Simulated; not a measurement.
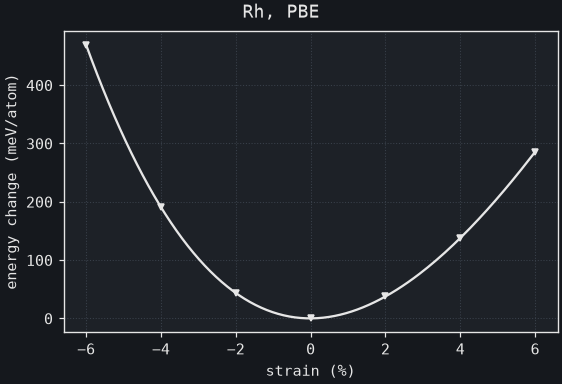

Caption: Energy change against strain for Rh, space group P6_3/mmc (No. 194).

The energy rises on both sides of the starting structure, which is therefore the lowest of these points. The energy change is 469 meV/atom at strain −6 % and 286 meV/atom at 6 %; the lowest computed point is at strain 0 % (0 meV/atom), in a single well. The solid is metallic at every point.

Computed with an electronic-structure code: energy, stress and cell of a relaxed crystal along a series of strains, atoms and what the cell freedom names relaxed within the symmetry; plane waves with PAW datasets, Γ-centred k mesh; energies extrapolated to zero smearing. Level: PBE, no spin polarisation.

wave cutoff 420 eV; k mesh 18×18×10; occupations Gaussian; smearing width 0.1 eV; strain kind isotropic; cell freedom cell held, all vectors scaled.

Cell as given: a = 2.725 Å, b = 2.725 Å, c = 4.385 Å, α = 90.00°, β = 90.00°, γ = 120.00°; 2 atoms.

Keep in mind: far from the equilibrium volume.

Run times: 7 timed runs behind this (PBE single point; inputs of 2 atoms) took 7.8 to 11 s of wall time each (median 8.7 s), on one thread (processor not recorded). The program was a development build.
